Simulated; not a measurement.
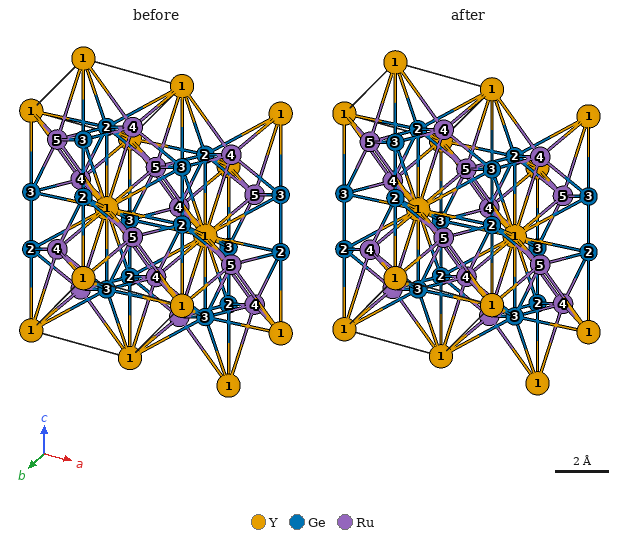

The structure of solid YGe₂Ru₂ (set up in I4/mmm) before (left) and after (right) a relaxation, at one scale.

Style: ball-and-stick. Shown: the conventional cell (2 times the calculation's cell), repeated 2 × 1 × 1 with one cell outlined, from a free direction. Lengths and directions refer to the drawn axes.

Case: relaxed again under DFT LDA, scalar-relativistic, plane waves, PAW.

Computed with DFT LDA, scalar-relativistic, plane waves, PAW.

The input:
```yaml
crystal:
  lattice:
    - [-2.1308392736, 2.1308392736, 4.945919995]
    - [2.1308392736, -2.1308392736, 4.945919995]
    - [2.1308392736, 2.1308392736, -4.945919995]
  atoms:
    - { symbol: "Y", position: [0.0, 0.0, 0.0] }
    - { symbol: Ge, position: [0.369687933, 0.369687933, 0.0] }
    - { symbol: Ge, position: [0.630312067, 0.630312067, 0.0] }
    - { symbol: Ru, position: [0.75, 0.25, 0.5] }
    - { symbol: Ru, position: [0.25, 0.75, 0.5] }
basis:
  ecutwfc: 420
kpoints:
  mp_grid: { grid: [12, 12, 12] }
hamiltonian:
  xc: lda
scf:
  occupations: { method: gaussian, width: 0.1 }
output:
  forces: true
  stress: true
  eigenvalues: true
relax:
  adjacent_minimum: "off"
  f_tol: 0.005
  max_steps: 50
  cell: { stress_tol: 0.05 }
```

Run as
```bash
dft run input.yaml --threads 1 --pin off --max-ram 2560MiB --backend cpu --events-out ev --progress --plain --runs-dir out
```

Q: Describe what moved and what it gained.

A: The run was cut off at its time limit before it had confirmed the relaxation, so the last structure need not be the relaxed one. The largest moves relative to the cell, 0.013 Å, are those of Ge2 and Ge3. Ge2 goes along +c. Ru and Y stay in place. The volume changes by −5.9 %, with a = b 4.262 → 4.172 Å (−2.1 %), c 9.892 → 9.718 Å (−1.8 %). Among the contacts that change: Y1–Ge2 3.278 → 3.205 Å, Ge2–Ge3 2.578 → 2.507 Å, Y1–Ru4 3.264 → 3.202 Å, Y1–Ge2 (another image) 3.657 → 3.605 Å. The space group stays I4/mmm (No. 139). The energy falls by 30.6 meV per atom in 5 accepted moves (6 points after the start). The largest force component goes from 0.37 to 0.0022 eV/Å. The pressure goes from −9.02 to 0.00 GPa. At 1 point the geometry stayed and the basis and grid were re-selected for the new cell (energy shift of 0.2 meV per atom at most each time). Cost: 9.6 min on 1 thread of Intel(R) Xeon(R) Processor @ 2.50GHz (Skylake/Cascade Lake), with other jobs on the host, peak memory 0.74 GiB.
